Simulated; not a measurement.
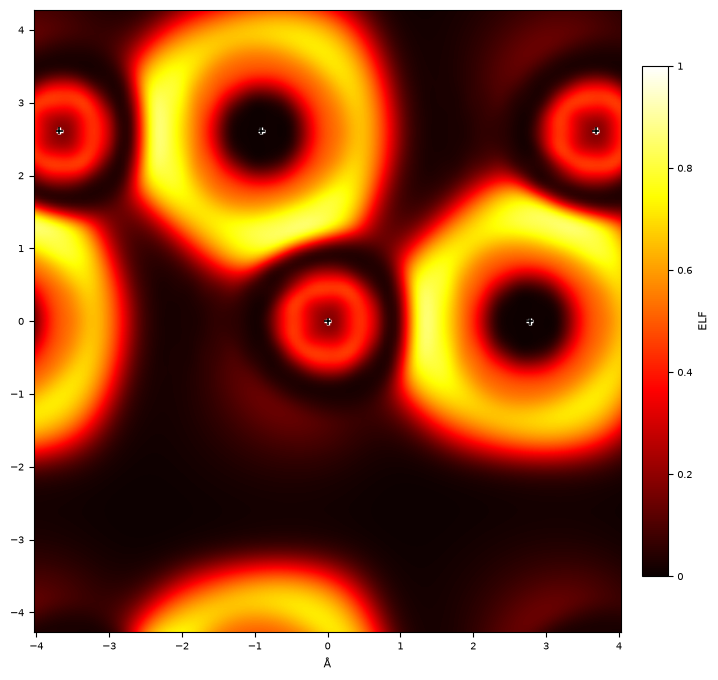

The electron localisation function on a plane through atoms (crosses mark nuclei in the plane).

Level of theory: DFT PBE, scalar-relativistic, plane waves, PAW.

Candidates:
A. MgTe, a = 4.53 Å, b = 4.53 Å, c = 7.37 Å, α = 90.00°, β = 90.00°, γ = 120.00°. Space group P6₃mc; a cell that goes back to a database of computed crystals (as listed there, or changed since), not necessarily the ambient phase.
B. InP, a = 4.33 Å, b = 4.33 Å, c = 6.53 Å, α = 90.00°, β = 90.00°, γ = 120.00°. Space group P6₃mc; a cell that goes back to a database of computed crystals (as listed there, or changed since), not necessarily the ambient phase; not relaxed (largest force 0.9 eV/Å).
C. Sn, a = 3.56 Å, b = 3.55 Å, c = 4.41 Å, α = 90.00°, β = 90.00°, γ = 90.00°. Space group I4/mmm; a cell that goes back to a database of computed crystals (as listed there, or changed since), not necessarily the ambient phase.

**Which candidate gave the map?**

Candidate A: MgTe on the (110) plane of the conventional cell, which holds Mg and Te. Mg–Te (2.77 Å): the ELF peaks at about 0.85 in the valence shell of Te, 1.4 Å from its nucleus, and is about 0.85 at the midpoint.

Cost: 3 timed runs behind this took 22 to 70 s of wall time each, on 1 to 2 threads of Arm Neoverse V1 or Arm Neoverse V2. Among them: PBE single point (4 atoms), 22 s on one thread; PBE cell relaxation, 27 s on 2 threads. This isn't a like-for-like benchmark. The hosts were shared with other jobs. The program was a development build.
